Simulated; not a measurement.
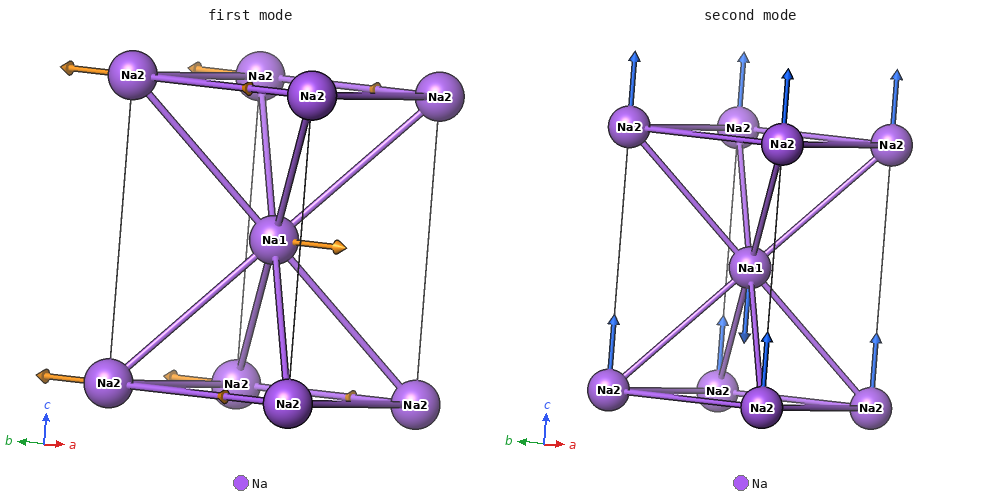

The system is Na (I4/mmm, No. 139; 2 atoms in the cell); the picture shows the reference structure; its two panels give the patterns of the first and the second mode as arrows. The energy is mapped over two normal modes frozen in (zone-centre modes of the 2-atom cell of this scan, which folds in the wave vector (1/2, 1/2, 1/2) of the primitive cell). Coordinates scanned: (1) amplitude of mode 4 (97 cm⁻¹), largest displacement; (2) amplitude of mode 6 (133 cm⁻¹), largest displacement. Nothing is relaxed (the cell and all other modes fixed). Grid: 7 × 7 points; 16 points were computed and 33 follow by symmetry. Points are written as (first, second). Energies: meV per cell, counted from the lowest grid point. Theory: DFT PBEsol, scalar-relativistic, plane waves, PAW. Settings: cutoff 520 eV, k-mesh 12×12×10 in the order of the run's cell vectors, gaussian smearing 0.15 eV, no spin polarisation.

Its coordinates:

```yaml
crystal:
  lattice:
    - [0.00000, -3.72714, 0.00000]
    - [-3.72714, 0.00000, 0.00000]
    - [0.00000, 0.00000, -5.22418]
  atoms:
    - { symbol: Na, position: [0.50000, 0.50000, 0.50000] }
    - { symbol: Na, position: [0.00000, 0.00000, 0.00000] }
```

Range: amplitude of mode 4 (97 cm⁻¹), largest displacement from −0.612 to 0.612 Å; amplitude of mode 6 (133 cm⁻¹), largest displacement from −0.316 to 0.316 Å.

Predict the map.

The lowest grid point is at (0.000 Å, 0.000 Å). No other kind of well shows on this grid. The highest grid point, (−0.612 Å, −0.316 Å), lies 484 meV above the lowest.

```tsv
second ↓, first →	−0.612	−0.408	−0.204	0.000	0.204	0.408	0.612
0.316	484	332	204	154	204	332	484
0.211	331	210	108	68	108	210	331
0.105	241	138	51	17	51	138	241
0.000	211	115	32	0	32	115	211
−0.105	241	138	51	17	51	138	241
−0.211	331	210	108	68	108	210	331
−0.316	484	332	204	154	204	332	484
```

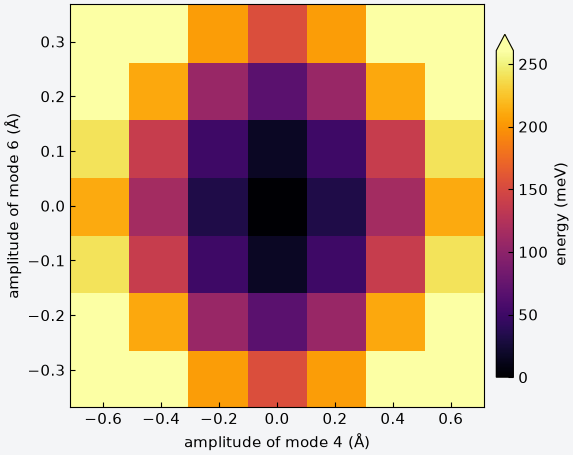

In the figure: one coloured cell a grid point, one colour for all values above the top of the scale.

Time for the 16 points that were run: 5.3 min on 1 thread of Arm Neoverse V1, with other jobs on the host.
